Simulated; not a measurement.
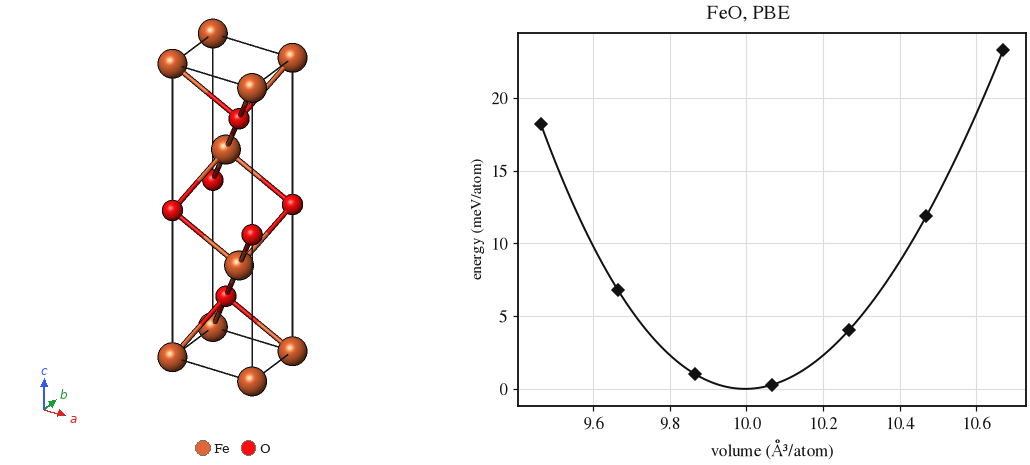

The plot gives the computed energy against volume for FeO, space group R-3m (No. 166). The conventional cell is drawn beside the plot.

Cell as given: a = 3.070 Å, b = 3.070 Å, c = 3.070 Å, α = 59.31°, β = 59.31°, γ = 59.31°; 2 atoms.

Calculation: all-electron LAPW DFT, collinear spins; energies at scaled volumes of the given cell, shape and fractions fixed, counted from the fit's minimum, third-order Birch-Murnaghan fit. Level: PBE, collinear spin.

| setting | value |
| --- | --- |
| k mesh | 11×11×11 |
| occupations | Fermi–Dirac |
| smearing width | 0.05 eV |
| potentials | all electron LAPW, scalar relativistic |
| program settings | basis error eV/atom 0.0005 |

This calculation gives: equilibrium volume 10.00 Å³/atom and bulk modulus 185 GPa.

Now Fe is replaced by Co on all its sites, which gives CoO in the same structure. What happens?

The equilibrium volume falls from 10.00 to 9.57 Å³/atom (−4.3 %) and the bulk modulus falls from 185 to 170 GPa (−8.1 %).

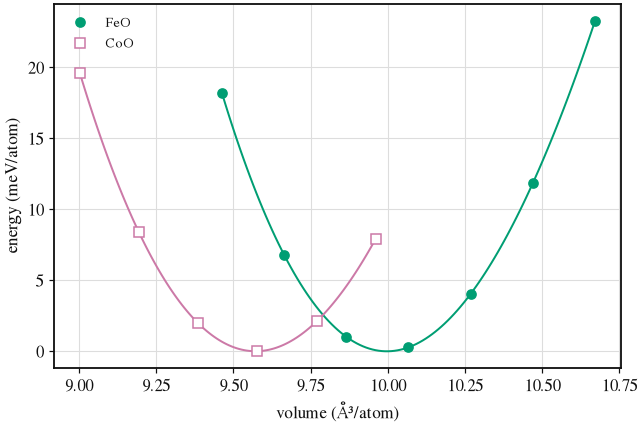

The two results together.

For both, limits of the calculation: the atomic fractions, and in a volume scan the shape, are frozen while scaling, which makes layered, chain and framework solids too stiff.

V0 and the bulk modulus come from third-order Birch–Murnaghan fits.

Cost: of two timed runs behind this (PBE equation of state; inputs of 2 atoms), the shorter needed 3.3 min of wall time and the longer 4.3 min, on 2 threads of AMD EPYC 7R43 (Zen 3) or Arm Neoverse V1. The hosts were shared, and the program was a development build.
